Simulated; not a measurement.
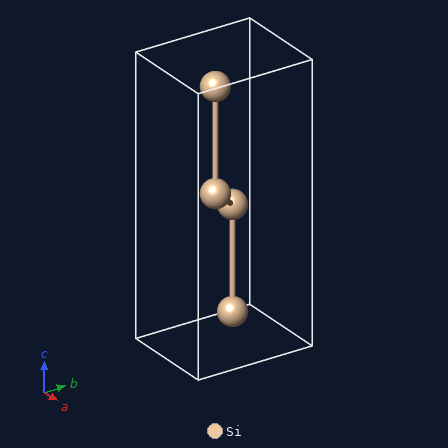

System: substitution (removed Si, added Ru) in Si. The picture shows the cell.

Structure:
```
CELL_PARAMETERS angstrom
3.85130 0.00000 0.00000
-1.92560 3.33530 0.00000
0.00000 0.00000 6.36500
ATOMIC_POSITIONS crystal
Si 0.33333 0.66667 0.06290
Si 0.66667 0.33333 0.56290
Si 0.33333 0.66667 0.43710
Si 0.66667 0.33333 0.93710
```

How it was computed, with an electronic-structure code: charge states of a point defect in a periodic supercell, each relaxed, energies over the elements' standard states with the Fermi level at the host's valence band top, point-charge and potential alignment terms added, no band filling term, levels over that top; plane waves with PAW datasets; energies extrapolated to zero smearing. Level: PBE, allowed.

- host atoms in supercell: 48
- wave cutoff: 420 eV
- k mesh: 2×2×2
- occupations: Gaussian
- smearing width: 0.02 eV
- k shift: (0.5, 0.5, 0.5) (mesh steps)
- start displacement: 0 Å
- defect kind: substitution
- removed element: Si
- added element: Ru
- defect place: (0.3333, 0.6667, 0.0629) (fraction of the host cell vector)
- host gap: 0.451 eV
- static dielectric xx yy zz: (12.62, 12.62, 13.71)

Describe the result: the formation energy of each charge state against the Fermi level.

Charge 0 is the lowest at every Fermi level in the gap, so no transition level lies inside it. The lowest state is 0 at the valence band top, 0 at mid-gap and 0 at the conduction band bottom, 0.45 eV higher. With the Fermi level at mid-gap the formation energy is 1.0 eV against the elements' standard states.

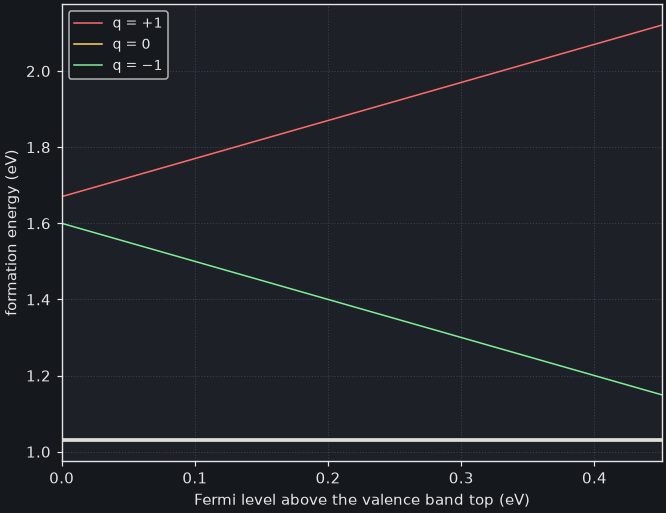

The thick line follows the lowest charge state; the axis spans the host's computed gap.

Keep in mind: charged cell in a neutralising background; coarse k mesh; fractional moment from partly filled bands; narrow smearing for a metal; small supercell; starting moments lost; symmetry that the supercell leaves at the site kept.

Wall time of the runs with 48 atoms in the input: PBE single point, 7.5 s; PBE relaxation (3 runs), 2.2 to 5 min each. They ran on 4 threads of Arm Neoverse V1. Launch command: `dft run input.yaml --threads 4 --pin off --max-ram 6144MiB --backend cpu --events-out ev --progress --plain --runs-dir out`. Each time covers all that its run computed. The machines were shared with other jobs. The program was a development build.
